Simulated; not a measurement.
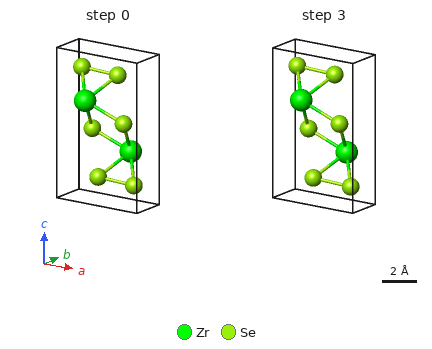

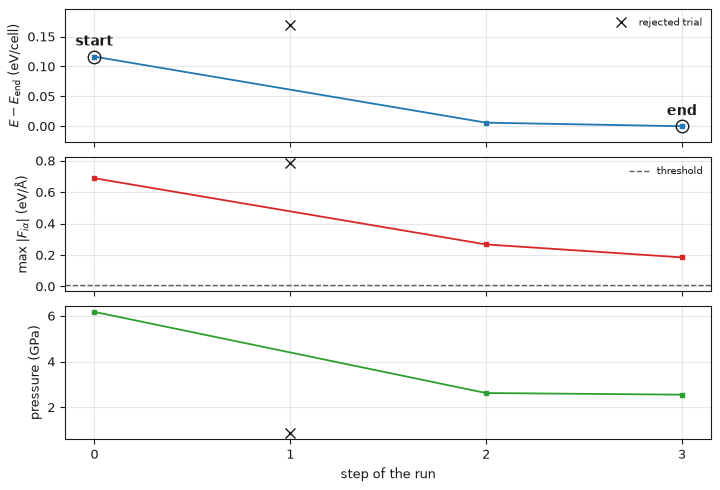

First and last geometry of a relaxation of crystalline ZrSe3 (set up in P2_1/m), with the history of the run. The picture is a ball-and-stick view of the cell of the calculation, seen slightly off an axis.

Case: volume × 0.94, shape and atoms relaxed.

Theory: DFT PBE+D3(BJ), scalar-relativistic, plane waves, PAW.

Input
```yaml
crystal:
  lattice:
    - [5.2365110917, 0.0, 0.0120103909]
    - [0.0, 3.6424469797, 0.0]
    - [-1.1690365663, 0.0, 9.074387896]
  atoms:
    - { symbol: Zr, position: [0.2851236964, 0.25, 0.6609618571] }
    - { symbol: Zr, position: [0.7148763036, 0.75, 0.3390381429] }
    - { symbol: Se, position: [0.7630483682, 0.25, 0.5561808958] }
    - { symbol: Se, position: [0.2369516318, 0.75, 0.4438191042] }
    - { symbol: Se, position: [0.4470737971, 0.25, 0.1705438123] }
    - { symbol: Se, position: [0.5529262029, 0.75, 0.8294561877] }
    - { symbol: Se, position: [0.89289182, 0.25, 0.1601242694] }
    - { symbol: Se, position: [0.10710818, 0.75, 0.8398757306] }
basis:
  ecutwfc: 420
kpoints:
  mp_grid: { grid: [8, 10, 4] }
hamiltonian:
  xc: pbe
  dispersion: d3bj
scf:
  occupations: { method: gaussian, width: 0.1 }
output:
  forces: true
  stress: true
  eigenvalues: true
relax:
  adjacent_minimum: "off"
  f_tol: 0.01
  max_steps: 30
  cell: { stress_tol: 0.1, fix: [volume] }
```

Run as
```bash
dft run input.yaml --threads 2 --pin off --max-ram 5120MiB --backend cpu --events-out ev --progress --plain --runs-dir out
```

Did the run converge, and what did it change?

Answer. The run was cut off at its time limit before the relaxation converged, so the last structure is only a point on the way. After 2 accepted moves (3 points after the start) the energy has fallen by 0.116 eV per cell of the calculation. The largest force component goes from 0.69 to 0.19 eV/Å. The pressure goes from 6.17 to 2.55 GPa. The line search rejected the trial step at point 1 of the run, counted from 0. The largest moves relative to the cell, 0.094 Å, are those of Se7 and Se8. Se7 goes along [3 0 −2]. By element the largest moves are Se 0.094 Å, Zr 0.049 Å. The drawn cell changes at constant volume: a 5.237 → 5.224 Å (−0.2 %), b 3.642 → 3.660 Å (+0.5 %), c 9.149 → 9.123 Å (−0.3 %), β 97.2° → 97.1°. Among the contacts that change: Se5–Se7 2.892 → 2.775 Å, Se5–Se7 (another image) 2.348 → 2.453 Å, Zr1–Se4 2.684 → 2.730 Å, Zr1–Se8 2.692 → 2.730 Å. The space group stays P2_1/m (No. 11).

Run time: the PBE+D3(BJ) fixed-volume relaxation behind this (8 atoms in its input) was stopped at its time limit after 3.4 min of wall time on 2 threads of Arm Neoverse V1, with a peak memory of 1.1 GiB. The host was shared, and the program was a development build.
